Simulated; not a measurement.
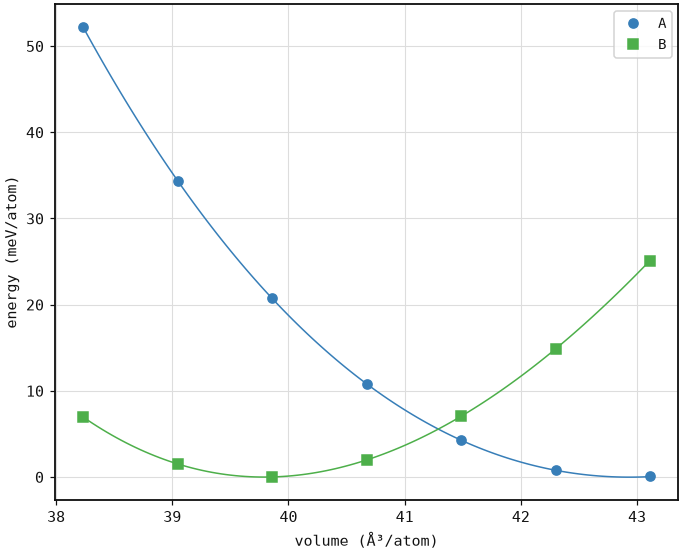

The figure compares two calculations of the energy against volume, each curve from its own zero. The first is for Pb, space group Fd-3m (No. 227).

The cell holds 2 atoms.

Method: plane-wave DFT, no spin polarisation; energies at scaled volumes of the given cell, shape and fractions fixed, counted from the fit's minimum, third-order Birch-Murnaghan fit. Level: LDA.

```tsv
setting	value
k mesh	7×7×7
occupations	Fermi–Dirac
smearing width	0.05 eV
potentials	built-in PAW
wave cutoff	420 eV
density cutoff	1680 eV
```

In the second, the level changes from LDA to HSE06. The second calculation uses k mesh 4×4×4.

### Which of A and B is the second calculation, and what did the change do?

A. The equilibrium volume rises from 39.79 to 42.94 Å³/atom (+7.9 %) and the bulk modulus falls from 33.9 to 26.4 GPa (−22 %).

For LDA, limits of the calculation: spin-orbit coupling left out, heavy elements.

For HSE06, limits of the calculation: coarse k mesh; spin-orbit coupling left out, heavy elements.

V0 and the bulk modulus come from third-order Birch–Murnaghan fits.

Cost: 16 timed runs behind this (inputs of 2 atoms) needed 1.9 to 72 s of wall time each (median 8.4 s), on 2 threads of AMD EPYC 7R13 (Zen 3) or Intel Xeon at 2.5 GHz (Skylake/Cascade Lake), plus one NVIDIA H100 GPU for 7 of the runs. The hosts were shared, so the times are rough. The program was a development build.
